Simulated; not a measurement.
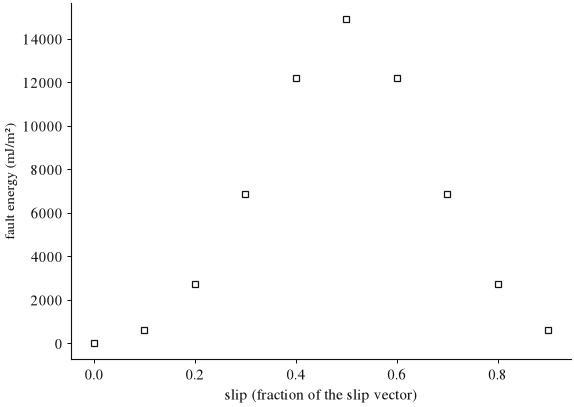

The figure shows the fault energy against slip.

Computed with an electronic-structure code: rigid slide of a crystal across a plane by tilting cell vector c, one fault a cell, unrelaxed, by plane-wave density functional theory with PAW datasets, free energies less that of the undisturbed cell, pressure positive in compression; scalar-relativistic. Level: r2SCAN, no spin polarisation.

For which of these solids was it computed?
A. TiAl, P-6m2 (No. 187), 16.5 Å³/atom
B. InGaAs₂, P-4m2 (No. 115), 25.5 Å³/atom
C. Nb₂O₅, C2/m (No. 12), 14.0 Å³/atom

B, InGaAs₂: fault energy from 0.0 mJ/m² to 14902.8 mJ/m². The others give: Nb₂O₅, fault energy from 0.0 mJ/m² to 3556.5 mJ/m²; TiAl, fault energy from 0.0 mJ/m² to 1195.8 mJ/m².

For InGaAs₂, limits of the calculation: atoms far too close at some points of the scan; odd k mesh can miss points on the zone edge.

Cost: 23 of the runs behind this (r2SCAN single point; inputs of 6 to 14 atoms) needed 11 s to 1.9 min of wall time each (median 26 s), on 2 threads of various AMD EPYC and Intel Xeon processors. The hosts were shared, so the times are rough. The program was a development build.
